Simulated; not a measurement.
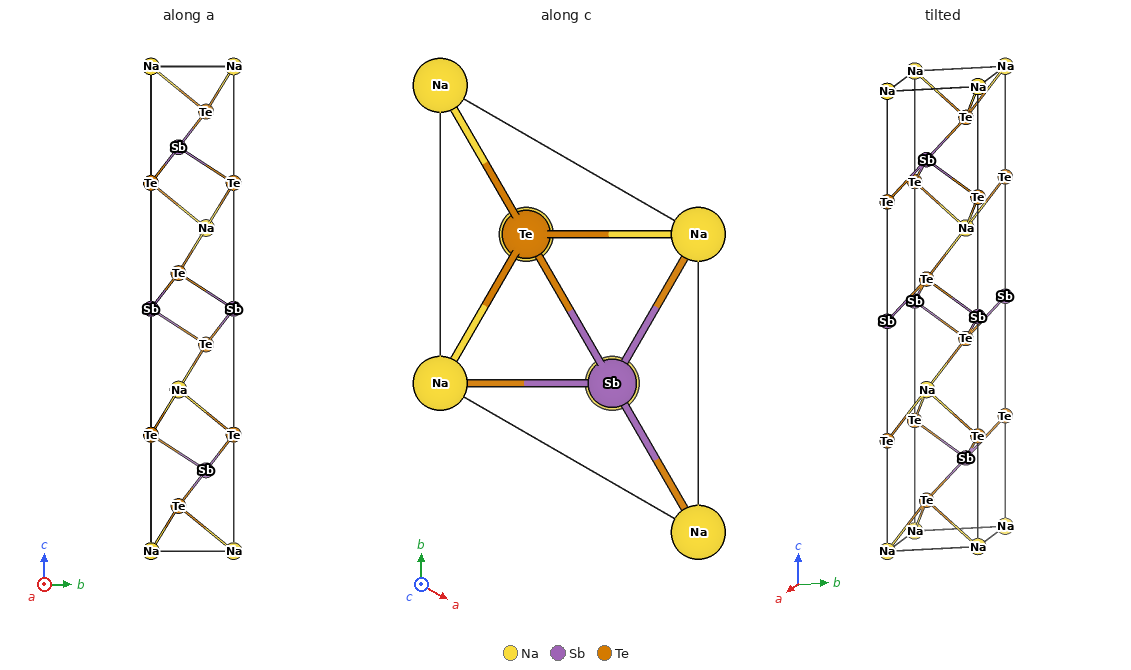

This ball-and-stick model is shown along the a axis, along the c axis and slightly off an axis. The edges of the conventional unit cell are marked.

Bonds shown: Na–Te up to 3.95 Å, Sb–Te up to 3.60 Å (cut-off distances).

Formula?

NaSbTe₂. The cell holds 3 Na, 3 Sb, 6 Te, counting shared atoms by their share.

What space-group symmetry does the structure have?

R-3m (No. 166), with Na on 3a, Sb on 3b and Te on 6c.

Identify the structure type.

Α-NaFeO₂ type.

The structure was taken from a structure listed in the Materials Project. The cell was then strained or its atoms displaced on purpose. It went into a calculation with the program.

The r2SCAN single point behind this (4 atoms in its input) took 45 s of wall time on one thread (processor not recorded). The program was a development build.
